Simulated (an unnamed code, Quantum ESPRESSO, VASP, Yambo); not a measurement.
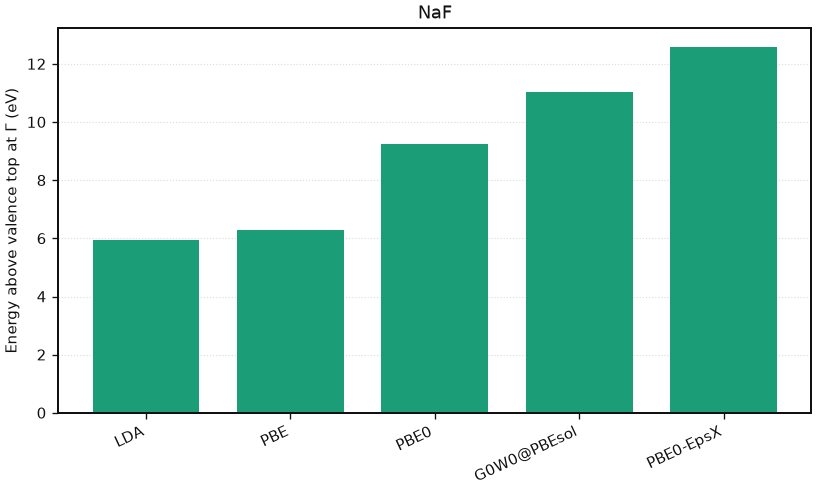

Lowest conduction level at Γ, counted from the valence-band top at Γ, by several methods on one cell of rocksalt NaF, space group Fm-3m (No. 225), 2 atoms in the primitive cell; cubic a = 4.640 Å. All runs are without spin-orbit coupling and carry no moments.

| method | program | Γ (eV) |
| --- | --- | --- |
| LDA | unnamed code | 5.96 |
| PBE | unnamed code | 6.30 |
| PBE0 | unnamed code | 9.23 |
| G0W0@PBEsol | Yambo | 11.02 |
| PBE0-EpsX | Quantum ESPRESSO | 12.59 |

### What does G0W0@LDA give? It was run as: LDA, VASP PAW LDA potentials, release 64 (Na_sv_GW, F_GW), 6×6×6 k mesh, 500 eV cutoff, Gaussian smearing of 0.01 eV (VASP 6.6.1), G0W0 with GW iterations 1, cutoff of the response function 200 eV, frequency points 50 and empty bands 160.

It starts from LDA, whose row gives 5.96 eV at Γ in another program. G0W0@LDA gives 10.52 eV at Γ, which is +4.56 eV from LDA at Γ.

### How do the methods rank at Γ?

From low to high: LDA 5.96, PBE 6.30, PBE0 9.23, G0W0@LDA 10.52, G0W0@PBEsol 11.02, PBE0-EpsX 12.59 eV.

Settings. LDA: unnamed-code PAW, 10×10×10 k mesh, 420 eV cutoff, Fermi-Dirac smearing of 0.05 eV (unnamed code). PBE: unnamed-code PAW, 10×10×10 k mesh, 420 eV cutoff, Fermi-Dirac smearing of 0.05 eV (unnamed code). PBE0: unnamed-code PAW, 8×8×8 k mesh, 420 eV cutoff, Fermi-Dirac smearing of 0.05 eV (unnamed code). G0W0@PBEsol: PBEsol, PseudoDojo 0.4.1 SR PBEsol standard, 6×6×6 k mesh, 1197 eV cutoff, fixed occupations (Yambo), G0W0 with frequency dependence of W plasmon pole, bands in the response 158, bands in the self-energy 158, cutoff of the response matrix 12 Ry and cutoff of exchange and Vxc 88 Ry. PBE0-EpsX: a hybrid whose share of exact exchange is set to 1/ε∞, SG15 PBE 1.2, 4×4×4 k mesh, 952 eV cutoff, fixed occupations (Quantum ESPRESSO 7.5).

These are six of the 21 methods that were run on this cell. Runs that lie over 0.07 eV from the median of the programs for their method weren't drawn. The runs come from different programs and meshes, which adds differences of its own. LDA and PBE0: the PAW data sets were made with another functional. LDA, GGA and most meta-GGA functionals understate gaps. G0W0@LDA: bands, screening cutoff and mesh are small and nothing is extrapolated, so the quasiparticle values aren't converged. PBE0-EpsX: the k mesh is coarse, so the values aren't converged, least of all with exact exchange. PBE0-EpsX: the potentials were made for another functional. The GW runs differ in bands or cutoffs. The GW values are at finite bands, cutoffs and mesh, short of the basis limit.

Wall time of the runs with 2 atoms in the input: PBE single point in the unnamed code, 1.3 s on one thread; LDA band structure in the unnamed code, 2.1 s on one thread; PBE0 band structure in the unnamed code, 31 s on one NVIDIA H100 GPU, with 2 threads. They ran on various AMD EPYC, Arm Neoverse and Intel Xeon processors, plus one NVIDIA H100 GPU for one of the runs. Each time covers all that its run computed. The hosts were shared, and the unnamed code was a development build.
